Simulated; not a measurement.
System: CoSi₂, space group Fm-3m (No. 225).

Starting cell:
```
Co Si
1.0
     0.00000    2.65624    2.65624
     2.65624    0.00000    2.65624
     2.65624    2.65624    0.00000
Co Si
1 2
Direct
  0.00000 0.00000 0.00000
  0.25000 0.25000 0.25000
  0.75000 0.75000 0.75000
```

One of the inputs:
```
crystal:
  lattice:
    - [0.0, 2.6825395344, 2.6825395344]
    - [2.6825395344, 0.0, 2.6825395344]
    - [2.6825395344, 2.6825395344, 0.0]
  atoms:
    - { symbol: Co, position: [0.0, 0.0, 0.0] }
    - { symbol: Si, position: [0.25, 0.25, 0.25] }
    - { symbol: Si, position: [0.75, 0.75, 0.75] }
basis:
  ecutwfc: 420
kpoints:
  mp_grid: { grid: [14, 14, 14] }
hamiltonian:
  xc: pbesol
scf:
  occupations: { method: gaussian, width: 0.1 }
output:
  forces: true
  stress: true
  eigenvalues: true
```

Command:
```bash
dft run input.yaml --threads 1 --pin off --max-ram 2560MiB --backend cpu --events-out ev --progress --plain --runs-dir out
```

Calculation: third-order Birch-Murnaghan fit to density functional energies at scaled volumes of the given relaxed cell, shape and atoms relaxed at each volume (as far as symmetry leaves them free); energies count from the fitted minimum; plane waves with PAW datasets, Γ-centred k mesh. Level: PBEsol, no spin polarisation.

- wave cutoff: 420 eV
- k mesh: 14×14×14
- occupations: Gaussian
- smearing width: 0.1 eV

Describe the result: the energy above the minimum and pressure against volume. The volume takes the values 11.745, 12.119, 12.494, 12.869, 13.244 Å³/atom.

A third-order Birch–Murnaghan fit gives V0 = 12.49 Å³/atom, B0 = 194 GPa and B′ = 4.5. The energy above the minimum is 30.4 meV/atom at volume 11.745 Å³/atom and 24.6 meV/atom at 13.244 Å³/atom; the lowest computed point is at volume 12.494 Å³/atom (0.0 meV/atom). The pressure falls from 13.78 GPa at volume 11.745 Å³/atom to −9.95 GPa at 13.244 Å³/atom, and changes sign near 12.49 Å³/atom. The solid is metallic at every point.

```tsv
volume (Å³/atom)	energy above the minimum (meV/atom)	pressure (GPa)
11.745	30.4	13.78
12.119	7.1	6.32
12.494	0.0	-0.02
12.869	6.5	-5.40
13.244	24.6	-9.95
```

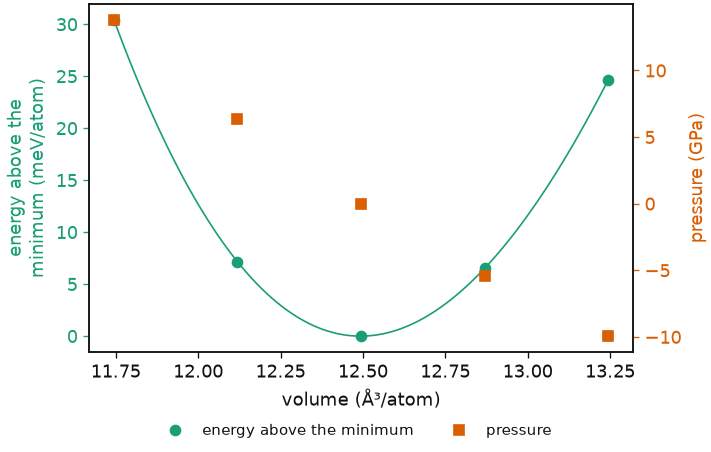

Limits of the calculation: no spin polarisation, a magnetic state may lie lower.

Run times: 4 of the runs behind this (PBEsol single point; inputs of 3 atoms) took 5.1 to 6.7 s of wall time each, on one thread of AMD EPYC 7R43 (Zen 3). The hosts were shared, so the times are rough. The program was a development build.
